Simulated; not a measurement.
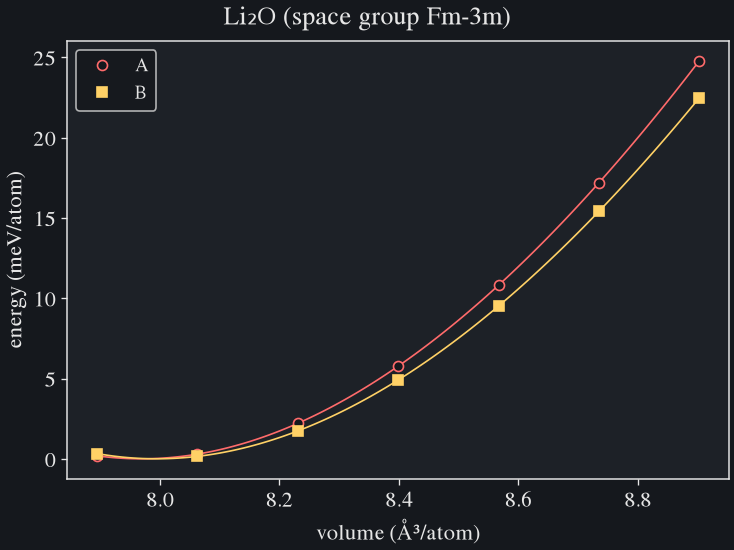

The figure shows the energy against volume, with one curve for each functional, for Li₂O (space group Fm-3m). The labels are replaced by letters. In alphabetical order the cases are: PBEsol; r2SCAN.

Computed with an electronic-structure code: all-electron LAPW DFT, no spin polarisation; energies at scaled volumes of the given cell, shape and fractions fixed, counted from the fit's minimum, third-order Birch-Murnaghan fit. All runs: no spin polarisation.

- k mesh: 10×10×10
- occupations: Fermi–Dirac
- smearing width: 0.05 eV
- potentials: all electron LAPW, scalar relativistic

### Which letter stands for which functional?

A: r2SCAN; B: PBEsol.

Timing: of two timed runs behind this, the shorter needed 9 s of wall time and the longer 11 s, on 2 threads of Intel Xeon 6975P-C (Granite Rapids). Shared hosts; development build.
